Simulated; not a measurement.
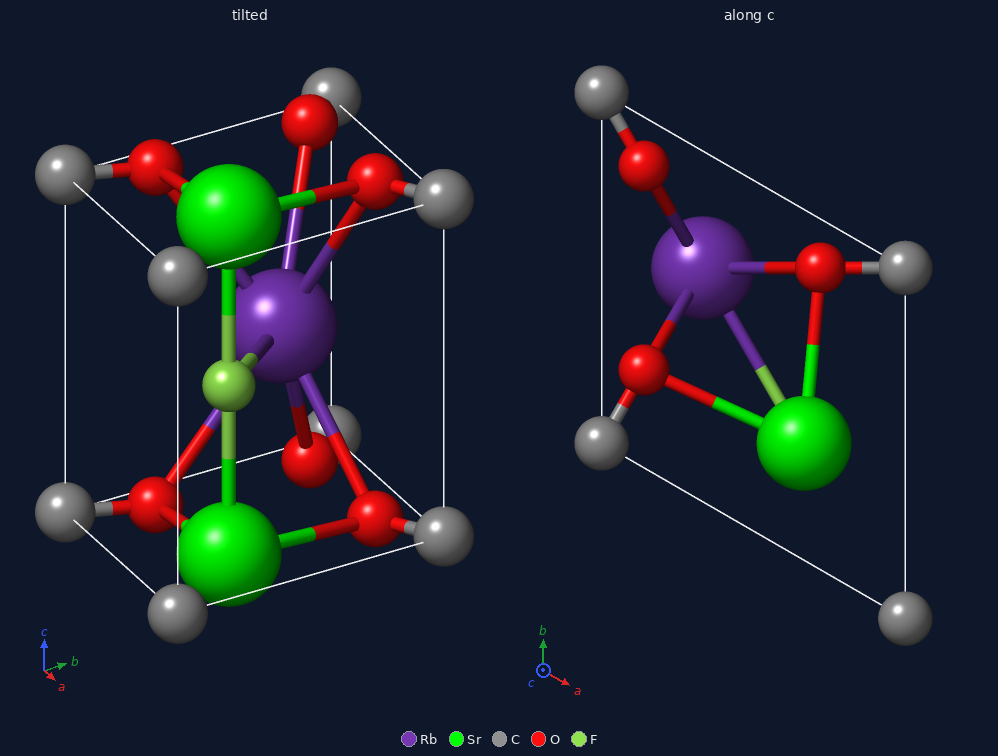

An orthographic ball-and-stick view of the structure, slightly off an axis and along the c axis. One conventional unit cell is framed, with atoms on its boundary repeated.

Connected in the drawing: C–O up to 1.65 Å, F–Rb up to 3.60 Å, F–Sr up to 3.05 Å, O–Rb up to 3.72 Å, O–Sr up to 3.39 Å (cut-off distances).

> What ratio of elements does the structure have?

RbSrCO₃F. The cell holds 1 Rb, 1 Sr, 1 C, 3 O, 1 F, counting shared atoms by their share.

> Identify the Bravais lattice.

Primitive hexagonal.

> What space-group symmetry does the structure have?

P-6m2 (No. 187), with Rb on 1d, Sr on 1e, C on 1a, O on 3j and F on 1f.

> What do the bonds build: molecules, chains, layers or a framework?

With all bonds counted the structure is a three-dimensional framework. Leaving out the bonds to Rb and Sr, what remains is separate CO3 groups.

The model was built from a measured structure from the Crystallography Open Database. The geometry was optimised with the program, DFT, PBE, plane waves, PAW.
